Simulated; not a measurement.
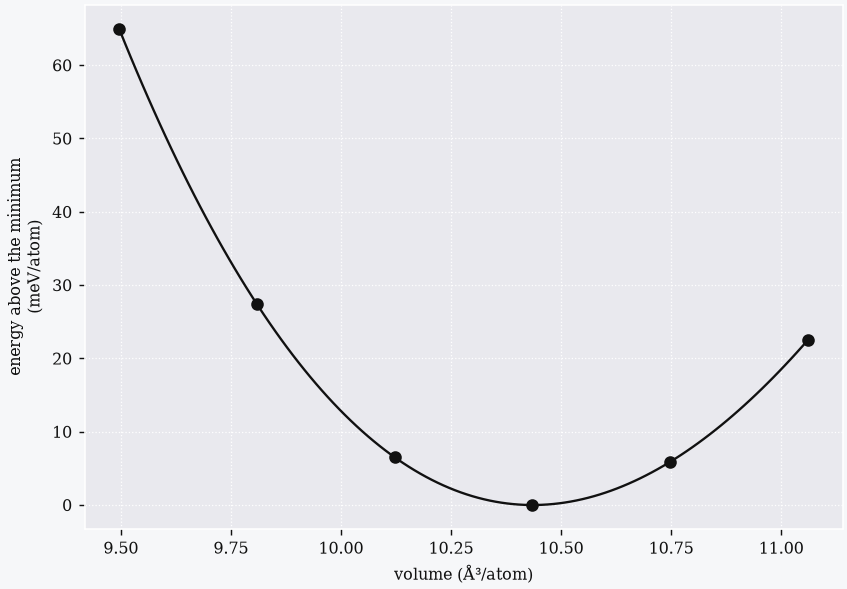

The plot gives the computed energy above the minimum against volume.

Method: third-order Birch-Murnaghan fit to density functional energies at scaled volumes of the given relaxed cell, shape and atoms relaxed at each volume (as far as symmetry leaves them free); energies count from the fitted minimum; plane waves with PAW datasets, Γ-centred k mesh. Level: PBEsol, no spin polarisation.

**For which of these solids was it computed?**
A. BaGe, Cmcm (No. 63)
B. TiO, C2/m (No. 12)
C. Sn₄Pd, Ccce (No. 68)

B, TiO: energy above the minimum from 0.0 meV/atom to 65.0 meV/atom, V0 10.44 Å³/atom, B0 212 GPa. The others give: BaGe, energy above the minimum from 0.0 meV/atom to 12.6 meV/atom, V0 31.55 Å³/atom, B0 32.8 GPa; Sn₄Pd, energy above the minimum from 0.0 meV/atom to 20.5 meV/atom, V0 23.56 Å³/atom, B0 67.7 GPa.

For TiO, limits of the calculation: no spin polarisation, a magnetic state may lie lower.

Time and hardware: 16 of the runs behind this (inputs of 4 to 10 atoms) took 60 s to 3.9 min of wall time each (median 2.8 min), on 1 to 2 threads of various Arm Neoverse and Intel Xeon processors. The hosts were shared, so the times are rough. The program was a development build.
